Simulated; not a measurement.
**Two runs on Al3Cu2**

System: Al3Cu2 (P-3m1, 5 atoms in the cell).
Method of run 1: DFT PBEsol, scalar-relativistic, plane waves, PAW, no spin polarisation.

The structure derives from a Materials Project entry. Text and figures count atoms from 1; the logs count them from 0 in places.

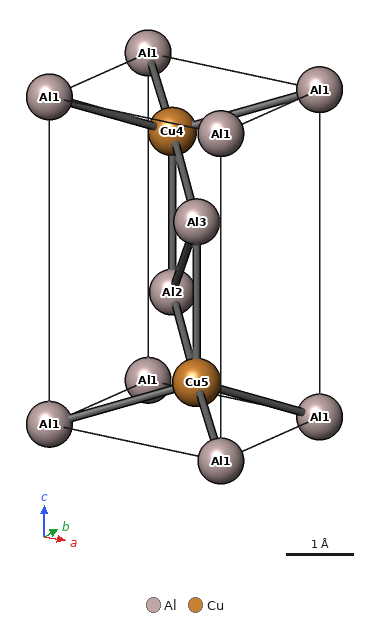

Figure 1. The input geometry (ball-and-stick view of the cell of the calculation, seen slightly off an axis; atoms are numbered from 1 in the order of the input).

### Input file, run 1
```yaml
crystal:
  lattice:
    - [4.0985856014, 0.0, 0.0]
    - [-2.0492928007, 3.5494792504, 0.0]
    - [0.0, 0.0, 4.9821008425]
  atoms:
    - { symbol: Al, position: [0.0, 0.0, 0.0] }
    - { symbol: Al, position: [0.3333333333, 0.6666666667, 0.3515059809] }
    - { symbol: Al, position: [0.6666666667, 0.3333333333, 0.6484940191] }
    - { symbol: Cu, position: [0.3333333333, 0.6666666667, 0.8422899817] }
    - { symbol: Cu, position: [0.6666666667, 0.3333333333, 0.1577100183] }
basis:
  ecutwfc: 420
kpoints:
  mp_grid: { grid: [12, 12, 8] }
hamiltonian:
  xc: pbesol
scf:
  occupations: { method: gaussian, width: 0.1 }
output:
  forces: true
  stress: true
  eigenvalues: true
```

Command:
```bash
dft run input.yaml --threads 1 --pin off --max-ram 2560MiB --backend cpu --events-out ev --progress --plain --runs-dir out
```

Hardware: 1 thread of AMD EPYC (Zen 5), 64 GiB of memory available, shared host.

### Output, shortened to warnings, some set-up lines, iterations and results (run 1)
```
Basis set: ecut = 420 eV, 1397 PW (Γ), exchange–correlation on 60×60×72 points (8 copies of the dense FFT grid, shifted against one another)
Symmetry: 12 space group operations
k-points: 131 of 1152
Initial density: superposition of atomic densities (neutral atoms: chi_scale 0, normalization atom), corrected by the library's trained network
[...]
SCF iter   1: F=—  HF=-14752.053706 eV  |F-HF|=—  |Δ(HF+E_count)|=         —  Δρ=1.15e-2  dr2=5.95e-2  ethr=1.77e-3  ⟨swp⟩=6.3  Hψ=16955  notcnv=0
SCF iter   2: F=—  HF=-14752.043189 eV  |F-HF|=—  |Δ(HF+E_count)|=   1.05e-2  Δρ=1.56e-3  dr2=3.03e-3  ethr=1.27e-4  ⟨swp⟩=2.0  Hψ=7002  notcnv=0  defer=111
SCF iter   3: F=—  HF=-14752.042317 eV  |F-HF|=—  |Δ(HF+E_count)|=   8.72e-4  Δρ=1.55e-3  dr2=2.62e-3  ethr=6.45e-6  ⟨swp⟩=2.0  Hψ=4937  notcnv=0  defer=111
SCF iter   4: F=—  HF=-14752.041810 eV  |F-HF|=—  |Δ(HF+E_count)|=   5.07e-4  Δρ=6.28e-4  dr2=5.94e-4  ethr=5.58e-6  ⟨swp⟩=1.0  Hψ=3663  notcnv=0  defer=111
SCF iter   5: F=—  HF=-14752.041677 eV  |F-HF|=—  |Δ(HF+E_count)|=   1.33e-4  Δρ=1.53e-4  dr2=3.74e-5  ethr=1.26e-6  ⟨swp⟩=2.0  Hψ=4609  notcnv=0  defer=111
SCF iter   6: F=—  HF=-14752.041657 eV  |F-HF|=—  |Δ(HF+E_count)|=   1.97e-5  Δρ=4.21e-5  dr2=2.04e-6  ethr=7.97e-8  ⟨swp⟩=2.3  Hψ=5437  notcnv=0  defer=111
SCF iter   7: F=-14752.041657 eV  HF=-14752.041657 eV  |F-HF|=2.02e-8  |Δ(HF+E_count)|=   2.09e-7  Δρ=1.02e-5  dr2=6.85e-8  ethr=2.13e-10  ⟨swp⟩=6.6  Hψ=18436  notcnv=0
SCF 1 converged in 7 iterations: F = -14752.041657 eV  dr2 = 6.85e-8
SCF converged after 7 iterations
Free energy (F): -14752.041657 eV
Harris-Foulkes:  -14752.041657 eV  (|F-HF|=2.02e-8)
Internal energy: -14752.034793 eV  (E = F + TS)
E sigma→0 (E₀):  -14752.038225 eV
Entropy (-TS):   -0.006864 eV (-1.373 meV/atom)
Fermi energy:    11.267096 eV
--- Per-component energies (eV) ---
  E_band       = -932.192807
  E_kinetic    = 672.040544
  E_local      = -11633.525005  (includes V_loc(G=0)·N_el)
  E_nonlocal   = 803.083056
  E_hartree    = 5221.276912
  E_xc         = -299.330640
  E_vxc        = -322.393395  (∫ρ·V_xc dr)
  E_paw        = -4608.240886  (= ΣΔE_a)
  E_vpaw       = -893.958457  (= ΣTr[D̂ρ^β])
  E_aug_tail   = 0.000504  (compensation charges beyond the density's cutoff)
  E_ewald      = -4907.809100
  E_core_change = 0.469821  (= ΣΔE_core)
  E_smearing   = -0.006864  (= −TS)
  E_closure    = -0.000000  (closes the sum)
  Σ components = -14752.041657   (vs F -14752.041657, Δ=0.00e0)
--- Forces (eV/Å), atoms counted from 1 ---
  atom   1  Al    -0.00000000     0.00000000     0.00000000
  atom   2  Al     0.00000000     0.00000000    -0.00252253
  atom   3  Al     0.00000000    -0.00000000     0.00252253
  atom   4  Cu     0.00000000     0.00000000     0.00029878
  atom   5  Cu     0.00000000    -0.00000000    -0.00029878
  max |Σ_I F_I| component: 2.31e-18 eV/Å
--- Stress (GPa, compression-positive) ---
       -0.021233      -0.000000      -0.000000
       -0.000000      -0.021233      -0.000000
       -0.000000      -0.000000      -0.039429
  P = ⅓ Tr σ = -0.0273 GPa (-0.273 kbar)
```

For run 2 the input was changed thus:
```diff
-    - [0.0, 0.0, 4.9821008425]
+    - [0.1494630253, 0.0, 4.9821008425]
-    - { symbol: Al, position: [0.3333333333, 0.6666666667, 0.3515059809] }
-    - { symbol: Al, position: [0.6666666667, 0.3333333333, 0.6484940191] }
-    - { symbol: Cu, position: [0.3333333333, 0.6666666667, 0.8422899817] }
-    - { symbol: Cu, position: [0.6666666667, 0.3333333333, 0.1577100183] }
-basis:
-  ecutwfc: 420
+    - { symbol: Al, position: [0.3331335309, 0.6666316947, 0.3515332542] }
+    - { symbol: Al, position: [0.6668664691, 0.3333683053, 0.6484667458] }
+    - { symbol: Cu, position: [0.332214005, 0.6667175929, 0.8423952082] }
+    - { symbol: Cu, position: [0.667785995, 0.3332824071, 0.1576047918] }
+  mixing: { algorithm: msr1, beta: 0.9 }
+accuracy: high
```

Predict how the results change.

With the same functional and potentials, run 2 lies 2.0 meV per atom higher (other lines of the input change too). The SCF takes 10 iterations against 7. The irreducible k-points go from 131 to 580. The plane waves at Γ go from 1397 to 1401. On the same kind of shared host run 2 took about 5.5 times as long.

### Output, shortened to warnings, some set-up lines, iterations and results (run 2)
```
Basis set: ecut = 420 eV, 1401 PW (Γ), exchange–correlation on 64×64×80 points (8 copies of the dense FFT grid, shifted against one another)
Symmetry: 2 space group operations
k-points: 580 of 1152
Initial density: superposition of atomic densities (neutral atoms: chi_scale 0, normalization atom), corrected by the library's trained network
[...]
SCF iter   1: F=—  HF=-14752.043651 eV  |F-HF|=—  |Δ(HF+E_count)|=         —  Δρ=1.14e-2  dr2=5.83e-2  ethr=1.77e-3  ⟨swp⟩=6.3  Hψ=75597  notcnv=0
SCF iter   2: F=—  HF=-14752.106610 eV  |F-HF|=—  |Δ(HF+E_count)|=   6.30e-2  Δρ=2.70e-2  dr2=3.08e-1  ethr=1.24e-4  ⟨swp⟩=2.0  Hψ=37686  notcnv=0  defer=594
SCF iter   3: F=—  HF=-14752.032495 eV  |F-HF|=—  |Δ(HF+E_count)|=   7.41e-2  Δρ=2.05e-3  dr2=2.73e-3  ethr=1.24e-4  ⟨swp⟩=2.0  Hψ=32477  notcnv=0  defer=594
SCF iter   4: F=—  HF=-14752.031980 eV  |F-HF|=—  |Δ(HF+E_count)|=   5.15e-4  Δρ=9.26e-4  dr2=5.07e-4  ethr=5.81e-6  ⟨swp⟩=2.0  Hψ=27915  notcnv=0  defer=322
SCF iter   5: F=—  HF=-14752.031885 eV  |F-HF|=—  |Δ(HF+E_count)|=   9.46e-5  Δρ=2.46e-4  dr2=5.07e-5  ethr=1.08e-6  ⟨swp⟩=2.0  Hψ=22294  notcnv=0  defer=322
SCF iter   6: F=—  HF=-14752.031856 eV  |F-HF|=—  |Δ(HF+E_count)|=   2.98e-5  Δρ=1.39e-4  dr2=1.32e-5  ethr=1.08e-7  ⟨swp⟩=1.1  Hψ=16262  notcnv=0  defer=322
SCF iter   7: F=—  HF=-14752.031853 eV  |F-HF|=—  |Δ(HF+E_count)|=   2.47e-6  Δρ=2.37e-5  dr2=2.82e-7  ethr=2.81e-8  ⟨swp⟩=2.1  Hψ=22587  notcnv=0  defer=322
SCF iter   8: F=-14752.031853 eV  HF=-14752.031853 eV  |F-HF|=2.52e-9  |Δ(HF+E_count)|=   6.90e-9  Δρ=2.88e-6  dr2=6.52e-9  ethr=2.13e-10  ⟨swp⟩=7.6  Hψ=68246  notcnv=0
SCF iter   9: F=—  HF=-14752.031853 eV  |F-HF|=—  |Δ(HF+E_count)|=   1.03e-9  Δρ=6.29e-7  dr2=3.77e-10  ethr=1.39e-11  ⟨swp⟩=2.0  Hψ=25166  notcnv=0
SCF iter  10: F=-14752.031853 eV  HF=-14752.031853 eV  |F-HF|=1.09e-11  |Δ(HF+E_count)|=  5.82e-11  Δρ=1.40e-7  dr2=2.26e-11  ethr=1.00e-12  ⟨swp⟩=4.0  Hψ=55902  notcnv=0
SCF 1 converged in 10 iterations: F = -14752.031853 eV  dr2 = 2.26e-11
SCF converged after 10 iterations
Free energy (F): -14752.031853 eV
Harris-Foulkes:  -14752.031853 eV  (|F-HF|=1.09e-11)
Internal energy: -14752.025240 eV  (E = F + TS)
E sigma→0 (E₀):  -14752.028546 eV
Entropy (-TS):   -0.006613 eV (-1.323 meV/atom)
Fermi energy:    11.251720 eV
--- Per-component energies (eV) ---
  E_band       = -932.085985
  E_kinetic    = 672.064804
  E_local      = -11635.357272  (includes V_loc(G=0)·N_el)
  E_nonlocal   = 803.168685
  E_hartree    = 5222.237793
  E_xc         = -299.336595
  E_vxc        = -322.398314  (∫ρ·V_xc dr)
  E_paw        = -4608.281108  (= ΣΔE_a)
  E_vpaw       = -894.039666  (= ΣTr[D̂ρ^β])
  E_aug_tail   = 0.000477  (compensation charges beyond the density's cutoff)
  E_ewald      = -4906.991845
  E_core_change = 0.469821  (= ΣΔE_core)
  E_smearing   = -0.006613  (= −TS)
  E_closure    = 0.000000  (closes the sum)
  Σ components = -14752.031853   (vs F -14752.031853, Δ=0.00e0)
--- Forces (eV/Å), atoms counted from 1 ---
  atom   1  Al     0.00000000     0.00000000     0.00000000
  atom   2  Al    -0.00294112     0.00017399     0.00047796
  atom   3  Al     0.00294112    -0.00017399    -0.00047796
  atom   4  Cu    -0.00723582     0.00074112     0.00177630
  atom   5  Cu     0.00723582    -0.00074112    -0.00177630
  max |Σ_I F_I| component: 0.00e0 eV/Å
--- Stress (GPa, compression-positive) ---
        0.150665      -0.618852      -1.458211
       -0.618852      -0.008231       0.152616
       -1.458211       0.152616       0.177601
  P = ⅓ Tr σ = 0.1067 GPa (1.067 kbar)
```

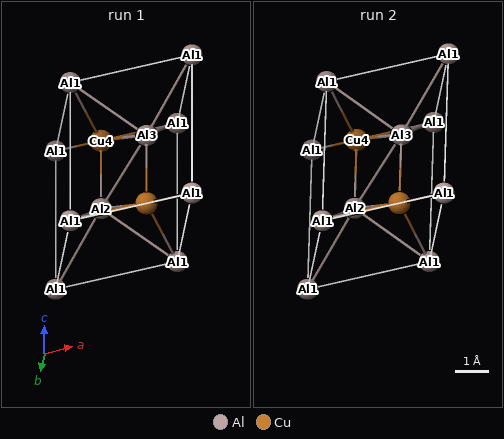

Figure 2. The two input geometries at one scale (ball-and-stick view of the cell of the calculation, seen at an oblique angle). The largest moves relative to the cell, 0.005 Å, are those of Cu atoms. Largest moves by element: Cu 0.005 Å, Al 0.001 Å. (The mean shift of all atoms is removed.) The drawn cell changes at constant volume: a = b stay at 4.099 Å, c 4.982 → 4.984 Å (0.0 %), α 90.0° → 90.9°, β 90.0° → 88.3°. Among the contacts that change: Cu–Cu 2.841 → 2.800 Å, Cu–Cu 2.841 → 2.881 Å, Al–Al 2.944 → 2.980 Å, Al–Al 2.944 → 2.908 Å.

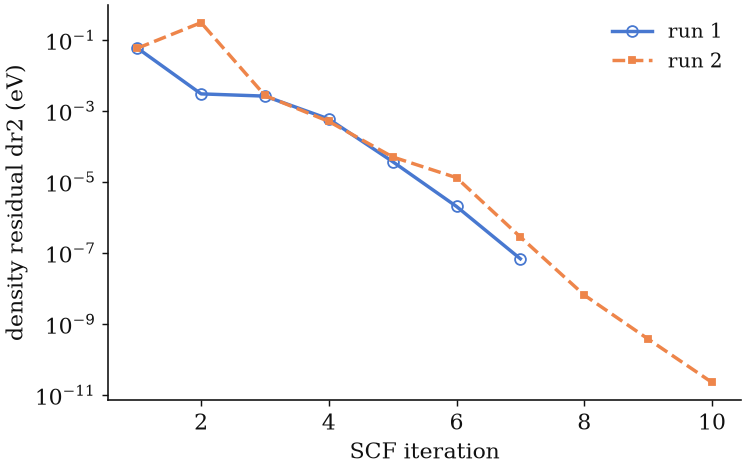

Figure 3. Convergence of the two runs: density residual dr2 against the SCF iteration. Run 1 takes 7 iterations in all, and run 2 takes 10.

### The two runs side by side

| quantity | run 1 | run 2 |
| --- | --- | --- |
| outcome | converged | converged |
| free energy per atom (eV) | −2950.4083 | −2950.4064 |
| energy per atom, smearing taken to zero (eV) | −2950.4076 | −2950.4057 |
| gap on the mesh (eV) | 0.00 | 0.00 |
| pressure (GPa) | −0.03 | 0.11 |
| largest force (eV/Å) | 0.003 | 0.007 |
| SCF iterations | 7 | 10 |
| irreducible k-points | 131 | 580 |
| plane waves at Γ | 1397 | 1401 |
| wall time (shared host) | 5 s | 27 s |
